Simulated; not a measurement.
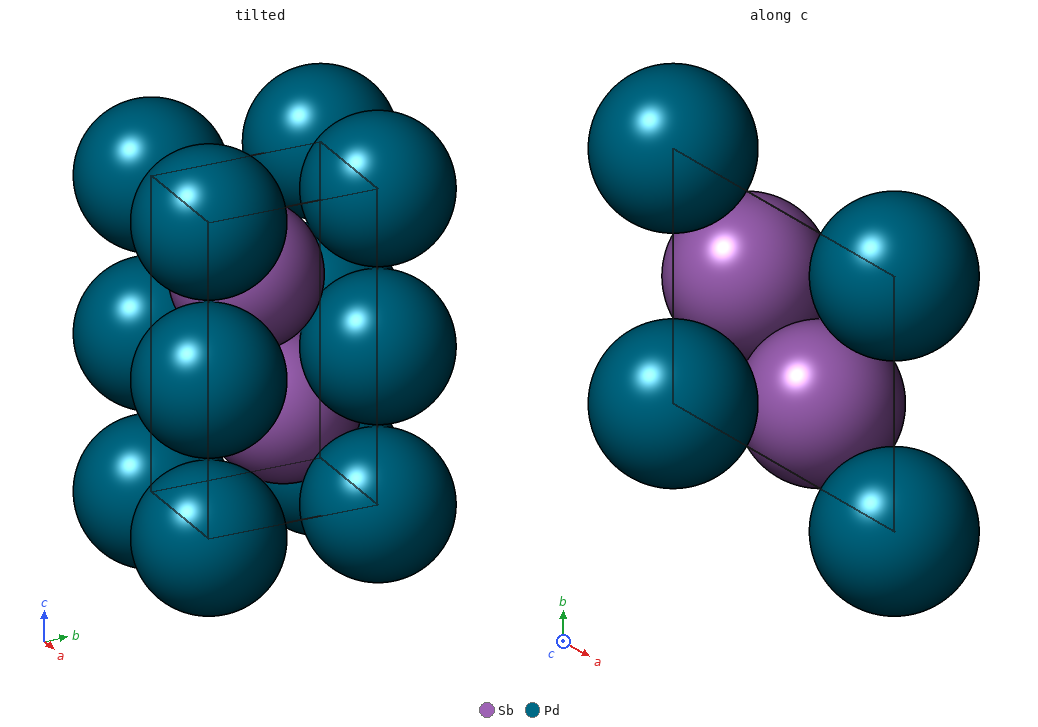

A space-filling rendering, viewed slightly off an axis and along the c axis. The conventional unit cell is drawn as a box.

SbPd, nickel arsenide (NiAs) type, space group P6_3/mmc (No. 194), a = 4.145 Å, b = 4.145 Å, c = 5.684 Å, α = 90.00°, β = 90.00°, γ = 120.00°. Its origin is a structure as deposited in the Crystallography Open Database. Earlier steps of the study may have refined or changed the cell and positions. The program was used for an electronic-structure calculation on it.

This one geometry was computed with an electronic-structure code (DFT, plane waves, PAW) at four levels of theory: PBE with spin-orbit coupling, PBE, LDA and r2SCAN.

Which level gives the highest pressure at this volume, and what does that say about its equilibrium volume?

Highest: PBE with spin-orbit coupling (0.0 GPa) and PBE (0.0 GPa), which points to the largest equilibrium volume. Lowest, with the smallest volume: LDA (-7.9 GPa). Levels within 0.5 GPa of each other can't be told apart.

How does the band gap change with the level of theory?

All levels give a metal.

Collect the results in a table.

| level | cutoff (eV) | k-mesh of the run's cell | gap (eV) | pressure (GPa) |
| --- | --- | --- | --- | --- |
| PBE with spin-orbit coupling | 420 | 12×12×8 | metal | 0.0 |
| PBE | 420 | 12×12×8 | metal | 0.0 |
| LDA | 420 | 12×12×8 | metal | -7.9 |
| r2SCAN | 500 | 12×12×8 | metal | -2.7 |

Gaps are taken on the k-mesh or band path of each run.

Wall time of the runs with 4 atoms in the input: PBE single point, 76 s; LDA single point, 80 s; r2SCAN single point, 2.5 min; PBE single point with spin-orbit coupling, 4.9 min. They ran on one thread of Arm Neoverse V1. Launch command: `dft run input.yaml --threads 1 --pin off --max-ram 2560MiB --backend cpu --events-out ev --progress --plain --runs-dir out`. This isn't a like-for-like benchmark. The hosts were shared, and the program was a development build.
